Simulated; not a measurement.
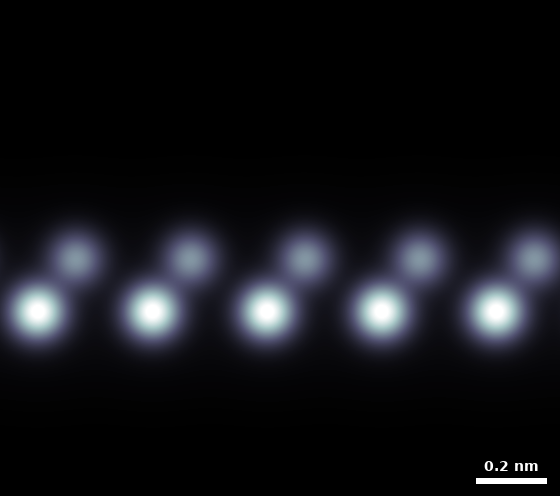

Cross-section of a slab of composition SbAs, seen along a direction in its plane, the normal pointing up. Simulated incoherent Z contrast: every atom adds Z^1.7 spread by a probe of 1.20 Å full width; channelling and multiple scattering are left out. The probe carries 15 % of its weight in a tail 2.5 times as wide. The display is stretched by a gamma of 0.8; percentages refer to the linear signal. Atomic positions: the input geometry of a calculation.

### How many atomic planes does the slab have, and what do they hold from top to bottom?

2 planes (atoms within 0.35 Å in height count as one plane):

```csv
plane,content,depth below the top plane (Å)
1,As,0.0
2,Sb,1.5
```

### How thick is it, and how does it end on either side?

The outermost planes are 1.5 Å apart. The upper face ends in As and the lower in Sb, so the sequence of planes is different from the two sides.

Time and hardware: the PBE+D3(BJ) single point behind this (2 atoms in its input) needed 52 s (wall time) on one thread (processor not recorded). The program was a development build.
